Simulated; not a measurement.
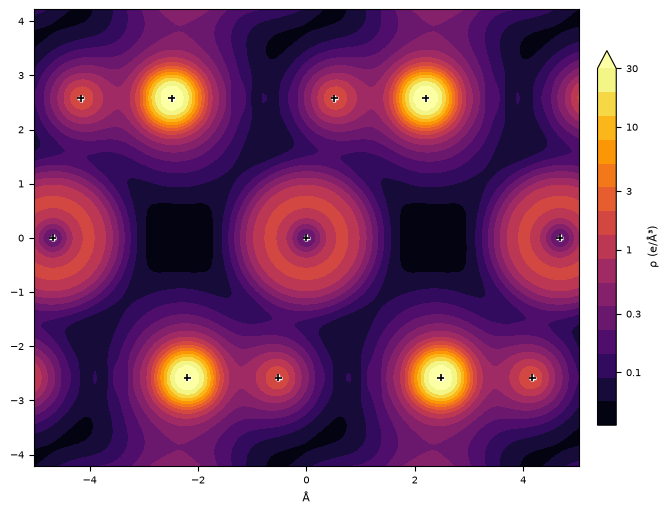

The valence electron density on a plane through atoms (crosses mark nuclei in the plane).

The calculation used an electronic-structure code, DFT PBE, scalar-relativistic, plane waves, PAW.

Candidates:
A. Na$_{3}$BrO, a = 4.65 Å, b = 4.65 Å, c = 4.65 Å, α = 90.00°, β = 90.00°, γ = 90.00°. Space group Pm-3m; a structure from a database of computed crystals, not necessarily the ambient phase; changed on purpose from its base cell (volume × 1.03).
B. BaGa$_{2}$H$_{2}$, a = 4.46 Å, b = 4.46 Å, c = 4.68 Å, α = 90.00°, β = 90.00°, γ = 120.00°. Space group P-3m1; changed on purpose from its base cell (volume × 0.91, shape and atoms relaxed); computed pressure about 4 GPa in this cell.
C. CaO, a = 4.83 Å, b = 4.83 Å, c = 4.83 Å, α = 90.00°, β = 90.00°, γ = 90.00°. Space group Fm-3m.

Q: Which system is this?

A: Candidate B: BaGa$_{2}$H$_{2}$ on the (110) plane of the conventional cell, which holds Ba, Ga and H. Ga–H (1.69 Å): ρ at the midpoint is about 0.69 e/Å³. Ba–H (2.63 Å): ρ is about 0.25 e/Å³ halfway.

Wall time of the runs: PBE single point (2 runs, 2 to 5 atoms), 6 to 15 s each on one thread of Arm Neoverse N1; PBE fixed-volume relaxation (5 atoms), 43 s on one thread of Arm Neoverse V1. This isn't a like-for-like benchmark. The hosts were shared with other jobs. The program was a development build.
